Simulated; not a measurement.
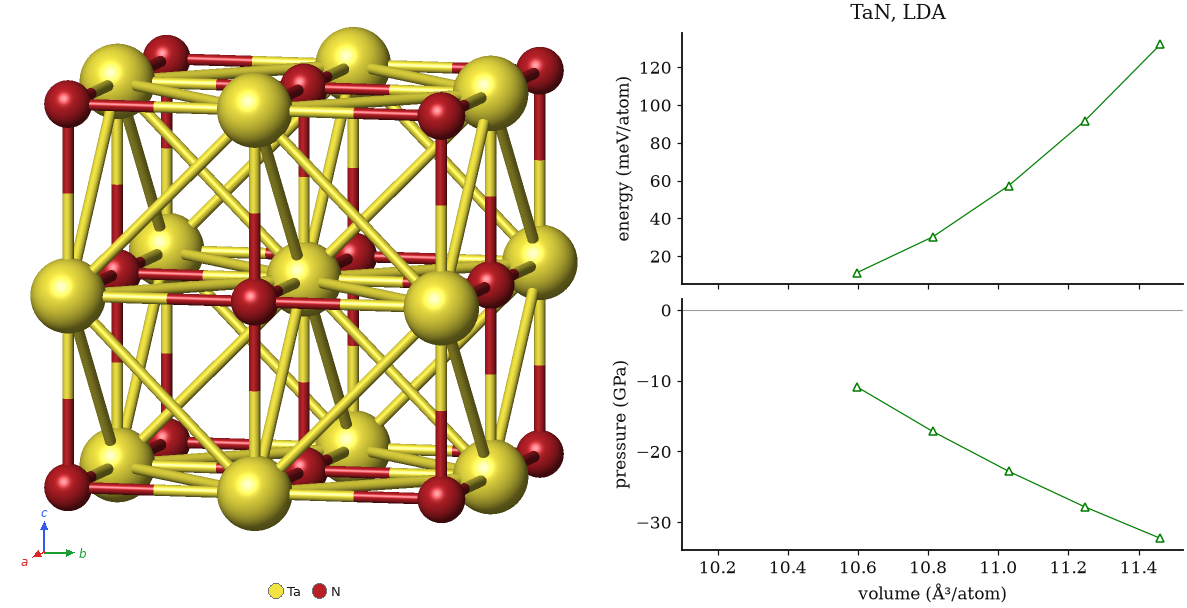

The picture above shows the energy and pressure against volume for TaN, space group Fm-3m (No. 225). The conventional cell is drawn beside the plot.

Starting cell:
```cif
data_structure
_symmetry_space_group_name_H-M 'P 1'
_symmetry_Int_Tables_number 1
_cell_length_a 3.1273
_cell_length_b 3.1273
_cell_length_c 3.1273
_cell_angle_alpha 60.000
_cell_angle_beta 60.000
_cell_angle_gamma 60.000
_cell_volume 21.63
loop_
_atom_site_label
_atom_site_type_symbol
_atom_site_fract_x
_atom_site_fract_y
_atom_site_fract_z
_atom_site_occupancy
Ta1 Ta 0.50000 0.50000 0.50000 1
N1 N 0.00000 0.00000 0.00000 1
```

Calculation: plane-wave DFT, no spin polarisation; energies at scaled volumes of the given cell, shape and fractions fixed, counted from the fit's minimum, third-order Birch-Murnaghan fit. Level: LDA.

| setting | value |
| --- | --- |
| k mesh | 10×10×10 |
| occupations | Fermi–Dirac |
| smearing width | 0.05 eV |
| potentials | built-in PAW |
| wave cutoff | 420 eV |
| density cutoff | 1680 eV |

The points at volume 10.16 Å³/atom and 10.38 Å³/atom are left out of the plot. What values does the calculation give there?

```
volume (Å³/atom)  energy (meV/atom)  pressure (GPa)
           10.16                  1            4.14
           10.38                  1           -3.79
```

Timing: the LDA equation of state behind this (2 atoms in its input) took 5 s of wall time on 2 threads of Arm Neoverse V2. The host was shared with other jobs. The program was a development build.
